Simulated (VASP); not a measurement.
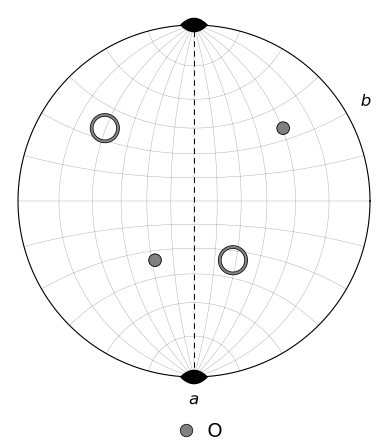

Crystal: SiO₂, a cell listed in the Materials Project, as set up for an electronic-structure calculation. Directions from one silicon atom at (0.469, 0, 2/3) to its bonded neighbours, in stereographic projection down c (filled: above the plane of the page or in it, open: below). Geometry calculated from the standardised cell; symmetry tolerance 0.002 Å.

Neighbours are counted up to 2.05 Å for O. The symmetry elements of the site are drawn in: heavy lines are mirror planes (a heavy rim: a mirror in the plane of the page); lens, triangle, square and hexagon are 2-, 3-, 4- and 6-fold axes, a lens in an open square is −4, a triangle in an open hexagon −6; thin dashed diameters join the ends of axes that lie in the page; a small open circle marks inversion.

```cif
data_structure
_symmetry_space_group_name_H-M 'P 1'
_symmetry_Int_Tables_number 1
_cell_length_a 4.9166
_cell_length_b 4.9166
_cell_length_c 5.4316
_cell_angle_alpha 90.000
_cell_angle_beta 90.000
_cell_angle_gamma 120.000
_cell_volume 113.71
loop_
_atom_site_label
_atom_site_type_symbol
_atom_site_fract_x
_atom_site_fract_y
_atom_site_fract_z
_atom_site_occupancy
Si1 Si 0.46880 0.00000 0.66667 1
Si2 Si 0.53120 0.53120 0.00000 1
Si3 Si 0.00000 0.46880 0.33333 1
O1 O 0.73144 0.14454 0.45218 1
O2 O 0.85546 0.58690 0.11885 1
O3 O 0.41310 0.26856 0.78551 1
O4 O 0.26856 0.41310 0.21449 1
O5 O 0.58690 0.85546 0.88115 1
O6 O 0.14454 0.73144 0.54782 1
```

How many neighbours are there, and at what angles?

4: 2 O at 1.61 Å, 2 O at 1.62 Å. Angles between bonds: 108° (2×), 109° (2×), 111° (2×).

What is the site's symmetry in the crystal?

Point group 2 (C2), order 2: one twofold axis. In P3_221 (No. 154) this is Wyckoff position 3a.

The PBE single point behind this (9 atoms in its input) took 3.1 min on one MPI rank of Intel Xeon Platinum 8375C (Ice Lake). Command: `mpirun -np 1 vasp_std > vasp.out`. The host was shared with other jobs, which can slow a run.
